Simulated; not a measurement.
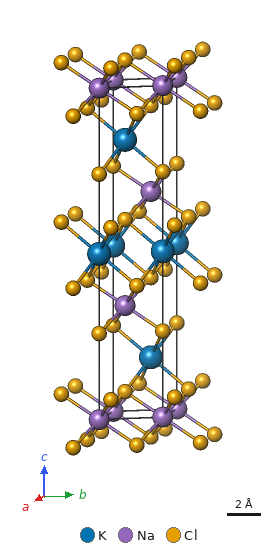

This is a symmetric starting cell of KNaCl2. The picture is a ball-and-stick view of the conventional cell (3 times the calculation's cell), seen slightly off an axis. Lengths and directions refer to the drawn axes.

Theory: DFT PBE, scalar-relativistic, plane waves, PAW. Set-up: plane-wave cutoff 420 eV; k-point mesh 6 × 6 × 6; occupations gaussian; smearing width 0.02 eV; no spin polarisation.

Now this is done to it. The cell is strained by +6.2 % along c and −2.8 % across it (volume +0.4 %) and the Cl atoms are displaced by 0.15 Å relative to the cell. No relaxation follows. The starting cell wasn't computed here and needn't be at equilibrium, so pressure and forces aren't due to the change alone.

What does the calculation give for the changed structure?

Answer. The pressure is 0.9 GPa (not all of it need come from the change, since the unchanged cell can be under pressure at this level too). The principal stresses (compression positive) are −0.9 GPa along c and 1.8 GPa across it. The largest forces, 0.63 eV/Å, act on 2 Cl atoms of the calculation's cell. The forces point straight back along the displacements (cosine −1.00). Near-neighbour distances before and after: Cl–K 3.091 → 3.218 Å, Cl–Na 2.858 → 2.773 Å. The space group stays R-3m (No. 166).

The changed structure in the same view:

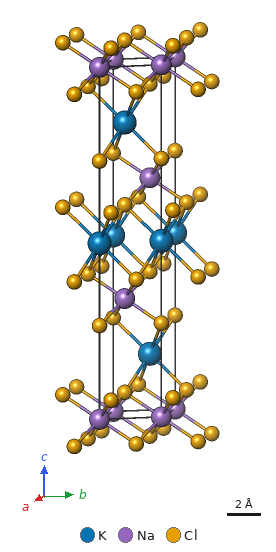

The PBE single point behind this (4 atoms in its input) took 5.6 s of wall time on one thread (processor not recorded). The command was `dft run input.yaml --threads 1 --pin off --max-ram 1331MiB --backend cpu --events-out ev --progress --plain --runs-dir out`. The program was a development build.
